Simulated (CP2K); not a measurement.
## Energy of La along an even scaling of the cell

System: La (P6₃/mmc, 2 atoms in the cell).
Method: Kohn-Sham DFT of a periodic cell, PBEsol, GTH-PBE with UZH-TZVP basis, no spin polarisation (CP2K 2026.2).

The 6 runs differ only in the geometry, by an even scaling of the cell at fixed fractional positions. The structure derives from an entry of the Crystallography Open Database.

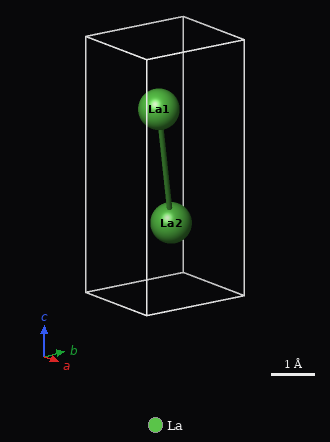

Figure 1. The structure of run 4 (ball-and-stick view of the cell of the calculation, seen slightly off an axis; atoms are numbered from 1 in the order of the input). An atom can appear more than once, as a periodic image.

## Input of run 4
```
&GLOBAL
  PROJECT la_eos
  RUN_TYPE ENERGY_FORCE
  PRINT_LEVEL LOW
&END GLOBAL
&FORCE_EVAL
  METHOD QS
  STRESS_TENSOR ANALYTICAL
  &DFT
    BASIS_SET_FILE_NAME BASIS_MOLOPT_UCL
    POTENTIAL_FILE_NAME GTH_POTENTIALS
    WFN_RESTART_FILE_NAME previous-RESTART.kp
    &MGRID
      CUTOFF 450
      REL_CUTOFF 60
      NGRIDS 5
    &END MGRID
    &QS
      METHOD GPW
      EPS_DEFAULT 1.0E-10
    &END QS
    &KPOINTS
      SCHEME MONKHORST-PACK 8 8 5
      GAMMA_CENTERED T
      SYMMETRY T
      SYMMETRY_BACKEND SPGLIB
    &END KPOINTS
    &SCF
      SCF_GUESS RESTART
      EPS_SCF 1.0E-6
      MAX_SCF 100
      ADDED_MOS 20
      CHOLESKY OFF
      EPS_EIGVAL 1.0E-7
      &DIAGONALIZATION ON
        ALGORITHM STANDARD
      &END DIAGONALIZATION
      &MIXING ON
        METHOD BROYDEN_MIXING
        ALPHA 0.4
        BETA 1.5
        NBUFFER 8
      &END MIXING
      &SMEAR ON
        METHOD FERMI_DIRAC
        ELECTRONIC_TEMPERATURE [K] 580.226
      &END SMEAR
    &END SCF
    &XC
      &XC_FUNCTIONAL
        &GGA_X_PBE_SOL
        &END GGA_X_PBE_SOL
        &GGA_C_PBE_SOL
        &END GGA_C_PBE_SOL
      &END XC_FUNCTIONAL
    &END XC
    &PRINT
      &KPOINTS ON
      &END KPOINTS
      &MULLIKEN ON
      &END MULLIKEN
      &MO ON
        ENERGIES T
        OCCUPATION_NUMBERS T
        &EACH
          QS_SCF 0
        &END EACH
        ADD_LAST NUMERIC
      &END MO
    &END PRINT
  &END DFT
  &SUBSYS
    &CELL
      A 3.7748351609 0.0000000000 0.0000000000
      B -1.8874175804 3.2691031444 0.0000000000
      C 0.0000000000 0.0000000000 6.1101998470
      PERIODIC XYZ
    &END CELL
    &COORD
      SCALED
      La  0.6666666667 0.3333333333 0.7500000000
      La  0.3333333333 0.6666666667 0.2500000000
    &END COORD
    &KIND La
      BASIS_SET TZVP-MOLOPT-SR-GTH-q11
      POTENTIAL GTH-PBE-q11
    &END KIND
    &PRINT
      &ATOMIC_COORDINATES ON
      &END ATOMIC_COORDINATES
      &CELL ON
      &END CELL
    &END PRINT
  &END SUBSYS
  &PRINT
    &FORCES ON
    &END FORCES
    &STRESS_TENSOR ON
    &END STRESS_TENSOR
  &END PRINT
&END FORCE_EVAL
```

Command:
```bash
OMP_NUM_THREADS=1 cp2k.psmp -i la_eos.inp -o la_eos.out
```

Run 3 differs from it as follows:
```diff
-      A 3.7748351609 0.0000000000 0.0000000000
-      B -1.8874175804 3.2691031444 0.0000000000
-      C 0.0000000000 0.0000000000 6.1101998470
+      A 3.7248314564 0.0000000000 0.0000000000
+      B -1.8624157282 3.2257986661 0.0000000000
+      C 0.0000000000 0.0000000000 6.0292605175
```

## Results, with one run withheld

| run | volume per atom (Å³) | free energy per atom, from the lowest run given (meV) | pressure (GPa) |
| --- | --- | --- | --- |
| 1 | 34.744 | 6.13 | 1.57 |
| 2 | 35.483 | 0.36 | 0.93 |
| 3 | 36.222 | ? | ? |
| 4 | 37.701 | 0.00 | −0.83 |
| 5 | 38.440 | 5.03 | −1.34 |
| 6 | 39.179 | 12.35 | −1.82 |

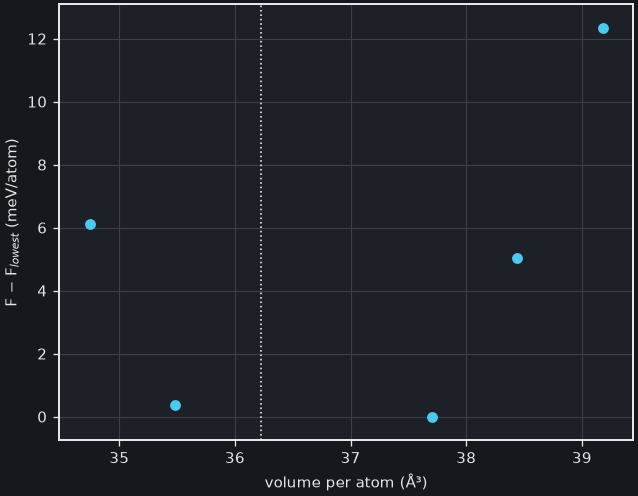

Figure 2. Free energy per atom of the runs given; the dotted line marks run 3.

What should run 3 give?

A cubic polynomial in V^(−2/3) (the Birch–Murnaghan form), fitted to the 5 runs given, misses them by at most 0.01 meV per atom. With x = V^(−2/3) − 0.08999 Å⁻², it reads F = −2.3897 − 1300.8 x + 9.2454e+05 x² − 1.0431e+07 x³ (meV per atom). At run 3 it gives −2.48 meV per atom, and the run itself gives −2.49. The slope of the fit gives a pressure −dF/dV of 0.31 GPa there, and the run prints 0.31 GPa. The fit has its minimum at 36.608 Å³ per atom, where V d²F/dV² gives 28.9 GPa. Cell shape and fractional positions are held, so this is the stiffness under even scaling; the relaxed bulk modulus wasn't computed.

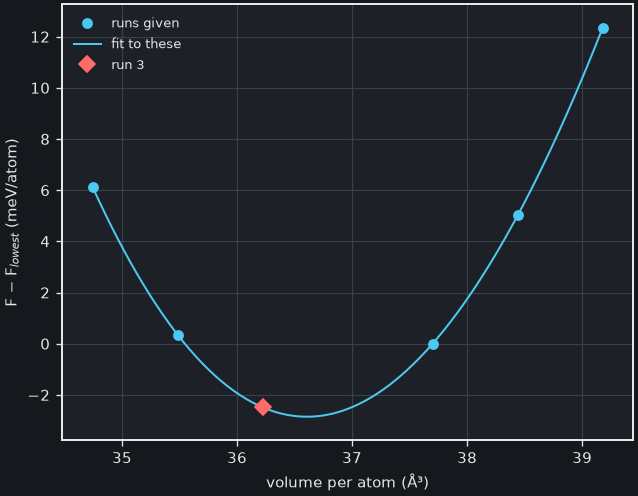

Figure 3. The fit and the withheld run.

## Some lines of the output (run 3)
```
[...]
 CELL| Volume [angstrom^3]:                                            72.444919
 CELL_REF| Volume [angstrom^3]:                                        72.444919
                        Smear method:                                FERMI_DIRAC
  Step     Update method      Time    Convergence         Total energy    Change
  Fermi energy:                                                 0.34371891256336
  Total energy:                                               -63.24499801819023
  Total energy (extrapolated to T->0):                        -63.24439814616478
 MO| E(Fermi):            0.343719 a.u.          9.353067 eV
```

Run times: 6 timed runs behind this (PBEsol single point; inputs of 2 atoms) took 73 to 84 s of wall time each (median 77 s), on one thread of Arm Neoverse V2. The hosts were shared with other jobs.
